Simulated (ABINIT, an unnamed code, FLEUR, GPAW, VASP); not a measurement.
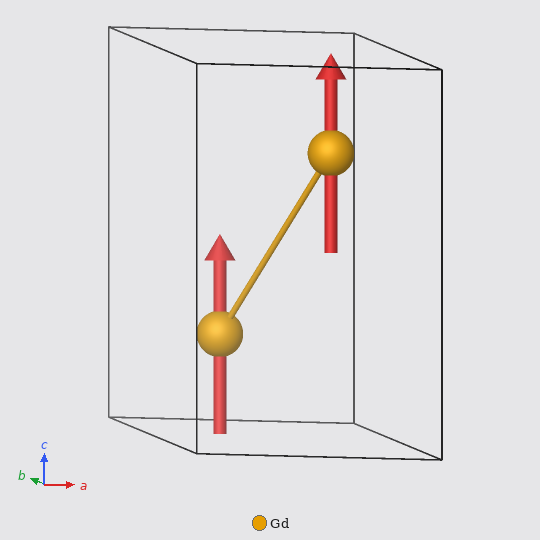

Gd, hexagonal close-packed (Mg type), space group P6₃/mmc (No. 194), a = 3.636 Å, b = 3.636 Å, c = 5.783 Å, α = 90.00°, β = 90.00°, γ = 120.00°. The run's cell of 2 atoms, with the site moments from unnamed-code LAPW (all-electron) as arrows (above 0.25 μB; red up, blue down). The cell is a structure as deposited in the Crystallography Open Database.

One fixed geometry in five programs or potential sets. Alike in all runs: functional PBE; k mesh 8 × 8 × 5 on the run's cell of 2 atoms; occupations fermi-dirac, width 0.05 eV; collinear spin, ferromagnetic start; no spin-orbit coupling. All runs are metallic. A dash marks a pressure that wasn't computed or isn't reliable.

| program | pressure (GPa) | net moment (μB per cell of 2) |
| --- | --- | --- |
| unnamed-code LAPW (all-electron) | 0.6 | 15.23 |
| ABINIT (JTH PAW PBE v2.0) | 0.6 | 15.26 |
| VASP (PBE potentials, release 64 Gd) | ? | ? |
| FLEUR (all-electron) | - | 15.23 |
| GPAW (PAW data 1.2.1) | 0.5 | 15.26 |

### Estimate the row of VASP (PBE potentials, release 64 Gd).

A pressure of 0.6 GPa and a moment of 15.24 μB. The other rows span 0.5 to 0.6 GPa and 15.23 to 15.26 μB.

### Is this cell larger or smaller than the equilibrium cell of this functional?

Smaller: all pressures given are positive (0.5 to 0.6 GPa), so its volume would grow, by the pressure over the bulk modulus to first order.

Plane-wave pressures hold the error of each finite cutoff. Each run keeps the magnetic state that it reached from a ferromagnetic start.

Notes on single rows: unnamed-code LAPW (all-electron): an open f shell can end in a state above the lowest; GPAW (PAW data 1.2.1): one-centre terms of the f shell are cut off.

Caveat: semilocal functionals without U treat localised f shells poorly, and where the shell is open runs can settle in different occupations.

Cost of the runs:

- unnamed code: 48 s of wall time on 2 threads of an Intel Xeon at 2.5 GHz (Skylake/Cascade Lake), started by `dft run input.yaml --threads 2 --pin off --max-ram 6144MiB --backend cpu --events-out ev --progress --plain --runs-dir out`.
- ABINIT: started by `abinit run.abi > log 2>&1`.
- VASP: started by `mpirun -np 1 vasp_std > vasp.out`.
- FLEUR: started by `inpgen -f crystal.txt -profile fastHighL; fleur_MPI`.
- GPAW: started by `OMP_NUM_THREADS=1 python run.py`.

Each run was timed once on a host shared with other jobs, which can slow it. A run may also have computed things that aren't shown. The unnamed code was a development build.
